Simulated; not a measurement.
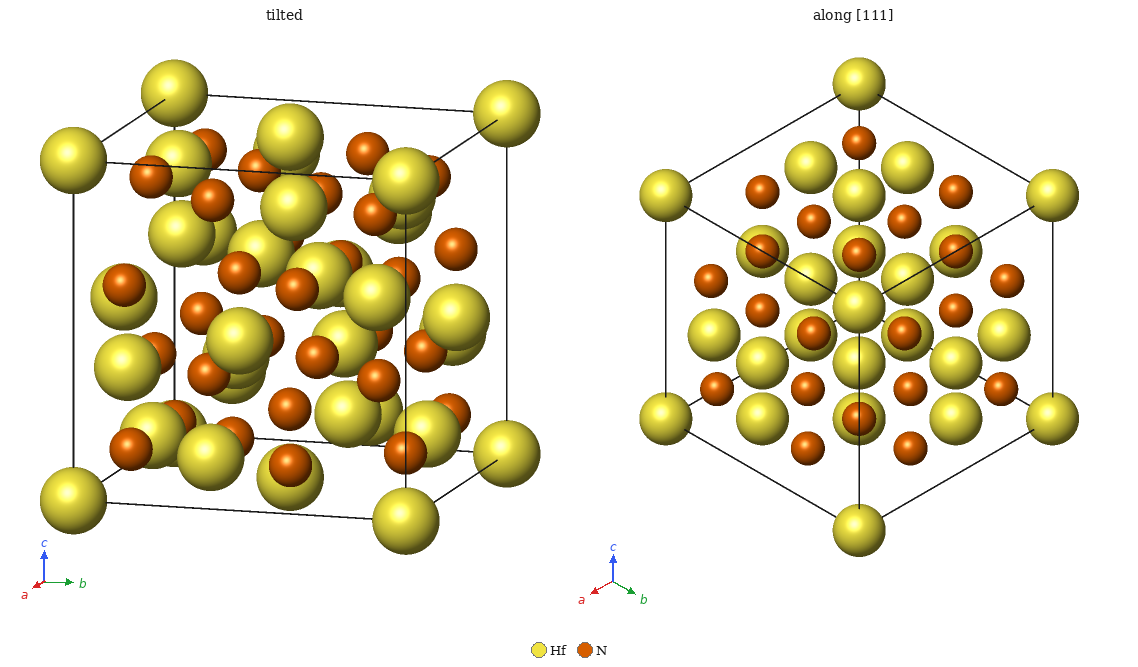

The figure gives a spheres-only picture of the atoms, viewed slightly off an axis and along [111]. The frame is the conventional unit cell; atoms at its boundary are shown with their periodic copies. Cell: a = 9.017 Å, b = 9.017 Å, c = 9.017 Å, α = 90.00°, β = 90.00°, γ = 90.00°.

Summary of the structure:

The structure is one of Hf3N4. Space group: Fd-3m (No. 227). Lattice: face-centred cubic. Cell content: 24 Hf, 32 N, that is 8 formula units.

The structure was taken from a structure listed in the Materials Project. Earlier steps of the study may have refined or changed the cell and positions. A calculation with the program used it as input.

At this level of theory the cell isn't at rest (compressed, at 5 GPa), so its distances can differ from those at equilibrium, the more so the softer the solid.

Timing: the run behind this (14 atoms in its input) took 22 s of wall time on one thread of Intel Xeon Platinum 8488C (Sapphire Rapids), with a peak memory of 0.64 GiB. The host was shared with other jobs. The program was a development build.
